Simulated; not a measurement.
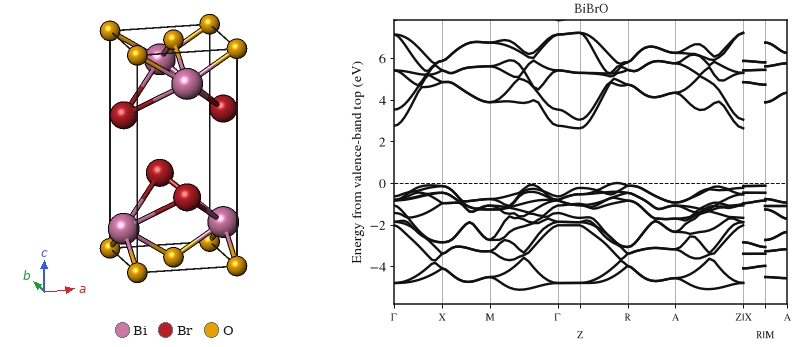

Band structure, beside the structure. Energies are counted from the top of the valence band.

Input of the run:

```
crystal:
  lattice:
    - [3.9257398751, 0.0, 0.0]
    - [0.0, 3.9257398751, 0.0]
    - [0.0, 0.0, 8.5261071526]
  atoms:
    - { symbol: Bi, position: [0.0, 0.5, 0.1462333554] }
    - { symbol: Bi, position: [0.5, 0.0, 0.8537666446] }
    - { symbol: Br, position: [0.0, 0.5, 0.6682767935] }
    - { symbol: Br, position: [0.5, 0.0, 0.3317232065] }
    - { symbol: O, position: [0.0, 0.0, 0.0] }
    - { symbol: O, position: [0.5, 0.5, 0.0] }
basis:
  ecutwfc: 500
kpoints:
  mp_grid: { grid: [6, 6, 4] }
  band_path:
    path:
      - [[0.0, 0.0, 0.0], [0.0, 0.5, 0.0], [0.5, 0.5, 0.0], [0.0, 0.0, 0.0], [0.0, 0.0, 0.5], [0.0, 0.5, 0.5], [0.5, 0.5, 0.5], [0.0, 0.0, 0.5]]
      - [[0.0, 0.5, 0.0], [0.0, 0.5, 0.5]]
      - [[0.5, 0.5, 0.0], [0.5, 0.5, 0.5]]
    npoints: 14
hamiltonian:
  xc: r2scan
scf:
  occupations: { method: gaussian, width: 0.02 }
  n_extra_bands: 15
output:
  forces: true
  stress: true
  eigenvalues: true
  populations: true
  dos: { projected: true, de: 0.02, nscf_kmesh: { grid: [9, 9, 6] } }
  bader: true
  write_density: true
  write_potential: true
  elf: true
  volumetric_format: npy
```

Command:
```bash
dft run input.yaml --threads 1 --pin off --max-ram 2560MiB --backend cpu --events-out ev --progress --plain --runs-dir out
```

Q: Is there a gap? Give its size, its kind and where the band edges lie.

A: The bands leave a gap. The gap along this path is 2.63 eV and indirect, from the valence-band top between Z and R to the conduction-band bottom at Z; the smallest direct gap is 2.87 eV, at Z.

Q: How much do the top valence band and the lowest conduction band disperse along the path?

A: The top valence band spans 0.9 eV and the lowest conduction band 2.2 eV.

Spin-orbit coupling is left out, which matters for Bi.

A run of the r2SCAN single point behind this (6 atoms in its input) took 2.2 min of wall time on one thread of Intel Xeon Platinum 8488C (Sapphire Rapids). The host was shared, and the program was a development build.
